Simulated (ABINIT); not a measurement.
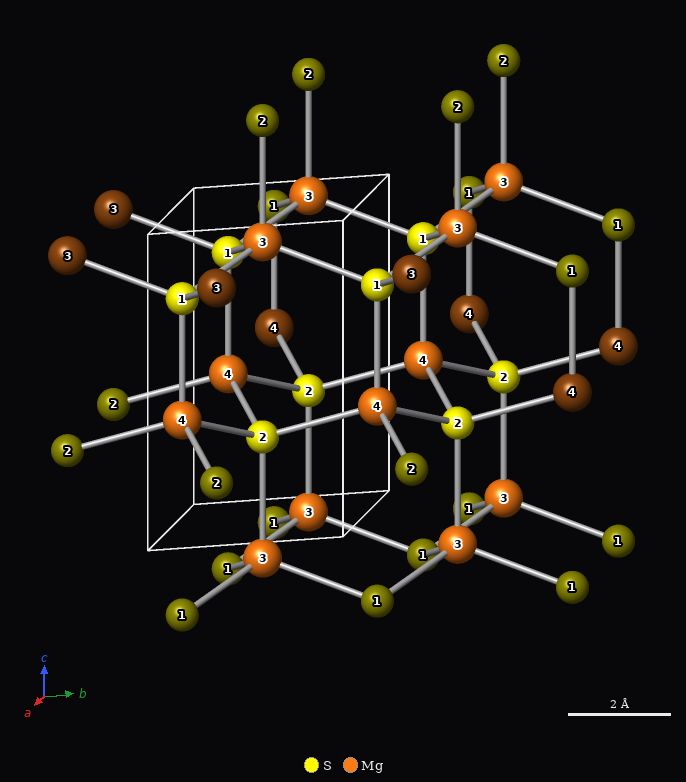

*The structure as given in the input (ball-and-stick view of the cell of the calculation, repeated 2 × 2 × 1, seen slightly off an axis; neighbours outside the cell are drawn fainter; atoms are numbered from 1 in the order of the input). An atom can appear more than once, as a periodic image.*

Near neighbours in the periodic cell (some may lie outside the picture): S has 4 Mg at 2.45 to 2.47 Å; Mg has 4 S at 2.45 to 2.47 Å.

## Geometry relaxation of MgS (part 1 of 3)

- system: MgS (4 atoms in the cell)
- method: Kohn-Sham DFT of a periodic cell, PBEsol, JTH PAW PBE v2.0, no spin polarisation (ABINIT 10.8.3)

The structure derives from a Materials Project entry.

### The input
```
# Pseudopotentials
pp_dirpath "./"
pseudos "S.GGA_PBE-JTH.xml, Mg.GGA_PBE-JTH.xml"

# Structure
acell 3*1.0
rprim
     7.6243313651     0.0000000000     0.0000000000
    -3.8121656826     6.6028646491     0.0000000000
     0.0000000000     0.0000000000    12.1552743532
ntypat 2
znucl 16 12
natom 4
typat 1 1 2 2
xred
     0.6666666667     0.3333333333     0.8792441500
     0.3333333333     0.6666666667     0.3792441500
     0.3333333333     0.6666666667     0.9957548500
     0.6666666667     0.3333333333     0.4957548500
chkprim 0
chksymtnons 0
tolsym 1.0e-6

# Plane-wave basis
ecut 544.227725 eV
pawecutdg 40.0
pawxcdev 0

# k points
kptopt 1
ngkpt 8 8 4
nshiftk 1
shiftk 0.0 0.0 0.0

# Exchange and correlation
ixc -116133

# Bands and occupations
nband 20
occopt 3
tsmear 0.05 eV

# SCF cycle
nstep 100
tolvrs 1.0e-9

# Output
iomode 3
prtwf 0
prtden 0
prteig 0
prtebands 0
enunit 1

# Relaxation
ionmov 2
ntime 60
tolmxf 0.0001
optcell 2
dilatmx 1.08
ecutsm 0.5
```

Run as:
```bash
abinit run.abi > log 2>&1
```

### Output
```
.Version 10.8.3 of ABINIT
 Symmetries : space group P6_3 m c (#186); Bravais hP (primitive hexag.)
================================================================================
 Values of the parameters that define the memory need of the present run
     intxc =       0    ionmov =       2      iscf =      17    lmnmax =       8
     lnmax =       4     mgfft =      54  mpssoang =       2    mqgrid =    3738
     natom =       4  nloc_mem =       2    nspden =       1   nspinor =       1
    nsppol =       1      nsym =      12    n1xccc =       1    ntypat =       2
    occopt =       3   xclevel =       2
       mpw =        3317          nfft =       69984          nkpt =          30
 PAW method is used; the additional fine FFT grid is defined by:
   mgfftf=        80    nfftf =    184320
================================================================================
================================================================================

--------------------------------------------------------------------------------
------------- Echo of variables that govern the present computation ------------
--------------------------------------------------------------------------------
 -outvars: echo values of preprocessed input variables --------
            acell      1.0000000000E+00  1.0000000000E+00  1.0000000000E+00 Bohr
              amu      3.20660000E+01  2.43050000E+01
          chkprim           0
      chksymtnons           0
          dilatmx      1.08000000E+00
             ecut      2.00000000E+01 Hartree
           ecutsm      5.00000000E-01 Hartree
           enunit           1
           ionmov           2
              ixc     -116133
         kptrlatt        8    0    0      0    8    0      0    0    4
          kptrlen      4.86210974E+01
            natom           4
            nband          20
            ngfft          36      36      54
          ngfftdg          48      48      80
             nkpt          30
            nstep         100
             nsym          12
            ntime          60
           ntypat           2
           occopt           3
          optcell           2
        pawecutdg      4.00000000E+01 Hartree
         pawxcdev           0
           prtden           0
        prtebands           0
           prteig           0
            prtwf           0
            rprim      7.6243313651E+00  0.0000000000E+00  0.0000000000E+00
                      -3.8121656826E+00  6.6028646491E+00  0.0000000000E+00
                       0.0000000000E+00  0.0000000000E+00  1.2155274353E+01
          spgroup         186
           tolmxf      1.00000000E-04
           tolsym      1.00000000E-06
           tolvrs      1.00000000E-09
           tsmear      1.83746611E-03 Hartree
            typat      1  1  2  2
           useylm           1
           xangst      2.0173112020E+00  1.1646951655E+00  5.6555570250E+00
                      -1.7639159799E-11  2.3293903311E+00  2.4394099372E+00
                      -1.7639159799E-11  2.3293903311E+00  6.4049881220E+00
                       2.0173112020E+00  1.1646951655E+00  3.1888410342E+00
            xcart      3.8121656825E+00  2.2009548830E+00  1.0687453867E+01
                      -3.3333181110E-11  4.4019097661E+00  4.6098166901E+00
                      -3.3333181110E-11  4.4019097661E+00  1.2103673390E+01
                       3.8121656825E+00  2.2009548830E+00  6.0260362137E+00
             xred      6.6666666667E-01  3.3333333333E-01  8.7924415000E-01
                       3.3333333333E-01  6.6666666667E-01  3.7924415000E-01
                       3.3333333333E-01  6.6666666667E-01  9.9575485000E-01
                       6.6666666667E-01  3.3333333333E-01  4.9575485000E-01
            znucl       16.00000   12.00000

================================================================================

 chkinp: Checking input parameters for consistency.

================================================================================
== DATASET  1 ==================================================================

--- !DatasetInfo
iteration_state: {dtset: 1, }
dimensions: {natom: 4, nkpt: 30, mband: 20, nsppol: 1, nspinor: 1, nspden: 1, mpw: 3317, }
cutoff_energies: {ecut:  20.0, pawecutdg:  40.0, }
electrons: {nelect:   3.20000000E+01, charge:   0.00000000E+00, occopt:   3.00000000E+00, tsmear:   1.83746611E-03, }
meta: {optdriver: 0, ionmov: 2, optcell: 2, iscf: 17, paral_kgb: 0, }
...

 Real(R)+Recip(G) space primitive vectors, cartesian coordinates (Bohr,Bohr^-1):
 R(1)=  7.6243314  0.0000000  0.0000000  G(1)=  0.1311590  0.0757247  0.0000000
 R(2)= -3.8121657  6.6028646  0.0000000  G(2)=  0.0000000  0.1514494  0.0000000
 R(3)=  0.0000000  0.0000000 12.1552744  G(3)=  0.0000000  0.0000000  0.0822688
 Unit cell volume ucvol=  6.1192602E+02 bohr^3
 Angles (23,13,12)=  9.00000000E+01  9.00000000E+01  1.20000000E+02 degrees

 Coarse grid specifications (used for wave-functions):

 getcut: wavevector=  0.0000  0.0000  0.0000  ngfft=  36  36  54
         ecut(hartree)=     23.328   => boxcut(ratio)=   2.04327

 Fine grid specifications (used for densities):

 getcut: wavevector=  0.0000  0.0000  0.0000  ngfft=  48  48  80
         ecut(hartree)=     46.656   => boxcut(ratio)=   2.04748

--- Pseudopotential description ------------------------------------------------
- pspini: atom type   1  psp file is ./S.GGA_PBE-JTH.xml
 Pseudopotential format is: paw10
 basis_size (lnmax)=  4 (lmn_size=  8), orbitals=   0   0   1   1
 Spheres core radius: rc_sph= 1.90380259
 Shapefunction is SIN type: shapef(r)=[sin(pi*r/rshp)/(pi*r/rshp)]**2
 Radius for shape functions =  1.40128485
 Compensation charge density is not taken into account in XC energy/potential

- pspini: atom type   2  psp file is ./Mg.GGA_PBE-JTH.xml
 Pseudopotential format is: paw10
 basis_size (lnmax)=  4 (lmn_size=  8), orbitals=   0   0   1   1
 Spheres core radius: rc_sph= 1.90157919
 Shapefunction is SIN type: shapef(r)=[sin(pi*r/rshp)/(pi*r/rshp)]**2
 Radius for shape functions =  1.70710089
 Compensation charge density is not taken into account in XC energy/potential

   9.49424563E+02                                ecore*ucvol(ha*bohr**3)
--------------------------------------------------------------------------------

================================================================================

=== [ionmov= 2] Broyden-Fletcher-Goldfarb-Shanno method (forces)
================================================================================

--- Iteration: ( 1/60) Internal Cycle: (1/1)
--------------------------------------------------------------------------------

---SELF-CONSISTENT-FIELD CONVERGENCE--------------------------------------------

--- !BeginCycle
iteration_state: {dtset: 1, itime: 1, icycle: 1, }
solver: {iscf: 17, nstep: 100, nline: 4, wfoptalg: 10, }
tolerances: {tolvrs: 1.00E-09, }
...

     iter   Etot(hartree)      deltaE(h)  residm     nres2
 ETOT  1  -146.57232168478    -1.466E+02 1.231E+01 4.783E+00
 ETOT  2  -147.69946619484    -1.127E+00 2.837E-02 1.592E+00
 ETOT  3  -147.69352594773     5.940E-03 4.708E-03 3.105E-01
 ETOT  4  -147.69397073631    -4.448E-04 6.705E-04 5.420E-02
 ETOT  5  -147.69410119457    -1.305E-04 5.558E-04 2.318E-03
 ETOT  6  -147.69414196547    -4.077E-05 2.138E-04 2.792E-04
 ETOT  7  -147.69414406073    -2.095E-06 9.621E-05 2.866E-05
 ETOT  8  -147.69414467021    -6.095E-07 3.269E-05 2.752E-06
 ETOT  9  -147.69414469694    -2.673E-08 1.766E-05 2.325E-07
 ETOT 10  -147.69414469854    -1.605E-09 5.347E-06 1.307E-08
 ETOT 11  -147.69414469860    -5.659E-11 5.545E-06 8.760E-10

 At SCF step   11       nres2   =  8.76E-10 < tolvrs=  1.00E-09 =>converged.

 Cartesian components of stress tensor (hartree/bohr^3)
  sigma(1 1)=  5.31438803E-06  sigma(3 2)=  0.00000000E+00
  sigma(2 2)=  5.31438799E-06  sigma(3 1)=  0.00000000E+00
  sigma(3 3)=  1.65650747E-05  sigma(2 1)=  1.92406421E-14

--- !ResultsGS
iteration_state: {dtset: 1, itime: 1, icycle: 1, }
comment   : Summary of ground state results
lattice_vectors:
- [  7.6243314,   0.0000000,   0.0000000, ]
- [ -3.8121657,   6.6028646,   0.0000000, ]
- [  0.0000000,   0.0000000,  12.1552744, ]
lattice_lengths: [   7.62433,    7.62433,   12.15527, ]
lattice_angles: [ 90.000,  90.000, 120.000, ] # degrees, (23, 13, 12)
lattice_volume:   6.1192602E+02
convergence: {deltae: -5.659E-11, res2:  8.760E-10, residm:  5.545E-06, diffor: null, }
etotal    :  -1.47694145E+02
entropy   :   0.00000000E+00
fermie    :   1.32901527E-01
cartesian_stress_tensor: # hartree/bohr^3
- [  5.31438803E-06,   1.92406421E-14,   0.00000000E+00, ]
- [  1.92406421E-14,   5.31438799E-06,   0.00000000E+00, ]
- [  0.00000000E+00,   0.00000000E+00,   1.65650747E-05, ]
pressure_GPa:  -2.6669E-01
xred      :
- [  6.6667E-01,   3.3333E-01,   8.7924E-01,  S]
- [  3.3333E-01,   6.6667E-01,   3.7924E-01,  S]
- [  3.3333E-01,   6.6667E-01,   9.9575E-01, Mg]
- [  6.6667E-01,   3.3333E-01,   4.9575E-01, Mg]
cartesian_forces: # hartree/bohr
- [  1.98655182E-29,  -1.74589182E-28,  -8.55498156E-04, ]
- [ -5.95965547E-29,   1.97527906E-28,  -8.55498156E-04, ]
- [  3.75237567E-29,  -1.84784170E-28,   8.55498156E-04, ]
- [  2.20727980E-30,   1.61845446E-28,   8.55498156E-04, ]
force_length_stats: {min:   8.55498156E-04, max:   8.55498156E-04, mean:   8.55498156E-04, }
...

 Integrated electronic density in atomic spheres:
 ------------------------------------------------
 Atom  Sphere_radius  Integrated_density
    1        1.90380          3.61381306
    2        1.90380          3.61381306
    3        1.90158          8.22127019
    4        1.90158          8.22127019

---OUTPUT-----------------------------------------------------------------------

 Cartesian coordinates (xcart) [bohr]
  3.81216568253334E+00  2.20095488303333E+00  1.06874538666961E+01
 -3.33331811103430E-11  4.40190976606667E+00  4.60981669009613E+00
 -3.33331811103430E-11  4.40190976606667E+00  1.21036733902795E+01
  3.81216568253334E+00  2.20095488303333E+00  6.02603621367951E+00
 Reduced coordinates (xred)
  6.66666666666667E-01  3.33333333333333E-01  8.79244150000000E-01
  3.33333333333333E-01  6.66666666666667E-01  3.79244150000000E-01
  3.33333333333333E-01  6.66666666666667E-01  9.95754850000000E-01
  6.66666666666667E-01  3.33333333333333E-01  4.95754850000000E-01
 Cartesian forces (fcart) [Ha/bohr]; max,rms= 8.55498E-04 4.93922E-04 (free atoms)
  1.98655182401621E-29 -1.74589181730252E-28 -8.55498155606480E-04
 -5.95965547204864E-29  1.97527906336866E-28 -8.55498155606480E-04
  3.75237566758618E-29 -1.84784170444303E-28  8.55498155606480E-04
  2.20727980446246E-30  1.61845445837689E-28  8.55498155606480E-04
 Gradient of E wrt nuclear positions in reduced coordinates (gred)
 -1.51461293802434E-28  1.22851938306419E-27  1.03988147900534E-02
  4.54383881407303E-28 -1.53144197066906E-27  1.03988147900534E-02
 -2.86093554960154E-28  1.36315164422191E-27 -1.03988147900534E-02
 -1.68290326447149E-29 -1.06022905661704E-27 -1.03988147900534E-02
 Scale of Primitive Cell (acell) [bohr]
  1.00000000000000E+00  1.00000000000000E+00  1.00000000000000E+00
 Real space primitive translations (rprimd) [bohr]
  7.62433136510000E+00  0.00000000000000E+00  0.00000000000000E+00
 -3.81216568260000E+00  6.60286464910000E+00  0.00000000000000E+00
  0.00000000000000E+00  0.00000000000000E+00  1.21552743532000E+01
 Unitary Cell Volume (ucvol) [Bohr^3]=  6.11926024476712E+02
 Angles (23,13,12)= [degrees]
  9.00000000000000E+01  9.00000000000000E+01  1.20000000000127E+02
 Lengths [Bohr]
  7.62433136510000E+00  7.62433136517082E+00  1.21552743532000E+01
 Stress tensor in cartesian coordinates (strten) [Ha/bohr^3]
  5.31438803462155E-06  1.92406421041143E-14  0.00000000000000E+00
  1.92406421041143E-14  5.31438799389848E-06  0.00000000000000E+00
  0.00000000000000E+00  0.00000000000000E+00  1.65650746682439E-05
 Total energy (etotal) [Ha]= -1.47694144698598E+02

--- Iteration: ( 2/60) Internal Cycle: (1/1)
--------------------------------------------------------------------------------

---SELF-CONSISTENT-FIELD CONVERGENCE--------------------------------------------

--- !BeginCycle
iteration_state: {dtset: 1, itime: 2, icycle: 1, }
solver: {iscf: 17, nstep: 100, nline: 4, wfoptalg: 10, }
tolerances: {tolvrs: 1.00E-09, }
...

     iter   Etot(hartree)      deltaE(h)  residm     nres2
 ETOT  1  -147.69416930632    -1.477E+02 2.980E+00 2.927E-03
 ETOT  2  -147.69415506439     1.424E-05 1.670E-03 3.935E-04
 ETOT  3  -147.69415320744     1.857E-06 8.949E-05 6.727E-05
 ETOT  4  -147.69415291531     2.921E-07 7.743E-06 5.131E-06
 ETOT  5  -147.69415293484    -1.954E-08 2.914E-06 9.636E-07
 ETOT  6  -147.69415294849    -1.365E-08 2.095E-06 5.790E-08
 ETOT  7  -147.69415294978    -1.284E-09 2.598E-06 7.787E-09
 ETOT  8  -147.69415294996    -1.827E-10 2.196E-06 5.640E-10

 At SCF step    8       nres2   =  5.64E-10 < tolvrs=  1.00E-09 =>converged.

 Cartesian components of stress tensor (hartree/bohr^3)
  sigma(1 1)=  4.49210972E-06  sigma(3 2)=  0.00000000E+00
  sigma(2 2)=  4.49210968E-06  sigma(3 1)=  0.00000000E+00
  sigma(3 3)=  1.34955194E-05  sigma(2 1)=  1.92651765E-14

--- !ResultsGS
iteration_state: {dtset: 1, itime: 2, icycle: 1, }
comment   : Summary of ground state results
lattice_vectors:
- [  7.6231158,   0.0000000,   0.0000000, ]
- [ -3.8115579,   6.6018119,   0.0000000, ]
- [  0.0000000,   0.0000000,  12.1492338, ]
lattice_lengths: [   7.62312,    7.62312,   12.14923, ]
lattice_angles: [ 90.000,  90.000, 120.000, ] # degrees, (23, 13, 12)
lattice_volume:   6.1142692E+02
convergence: {deltae: -1.827E-10, res2:  5.640E-10, residm:  2.196E-06, diffor: null, }
etotal    :  -1.47694153E+02
entropy   :   0.00000000E+00
fermie    :   1.33097886E-01
cartesian_stress_tensor: # hartree/bohr^3
- [  4.49210972E-06,   1.92651765E-14,   0.00000000E+00, ]
- [  1.92651765E-14,   4.49210968E-06,   0.00000000E+00, ]
- [  0.00000000E+00,   0.00000000E+00,   1.34955194E-05, ]
pressure_GPa:  -2.2046E-01
xred      :
- [  6.6667E-01,   3.3333E-01,   8.7917E-01,  S]
- [  3.3333E-01,   6.6667E-01,   3.7917E-01,  S]
- [  3.3333E-01,   6.6667E-01,   9.9583E-01, Mg]
- [  6.6667E-01,   3.3333E-01,   4.9583E-01, Mg]
cartesian_forces: # hartree/bohr
- [  5.73984260E-29,   6.88271470E-29,  -7.12113171E-04, ]
- [  4.41526354E-30,   1.78440752E-29,  -7.12113171E-04, ]
- [  4.41526354E-30,  -6.37288399E-29,   7.12113171E-04, ]
- [ -6.62289531E-29,  -2.29423823E-29,   7.12113171E-04, ]
force_length_stats: {min:   7.12113171E-04, max:   7.12113171E-04, mean:   7.12113171E-04, }
...

 Integrated electronic density in atomic spheres:
 ------------------------------------------------
 Atom  Sphere_radius  Integrated_density
    1        1.90380          3.61385728
    2        1.90380          3.61385728
    3        1.90158          8.22179039
    4        1.90158          8.22179039

---OUTPUT-----------------------------------------------------------------------
```

Time and hardware: a run of the PBEsol cell relaxation behind this (4 atoms in its input) needed 5.2 min of wall time on one thread of Intel Xeon Platinum 8375C (Ice Lake). The host was shared with other jobs, which can slow a run.
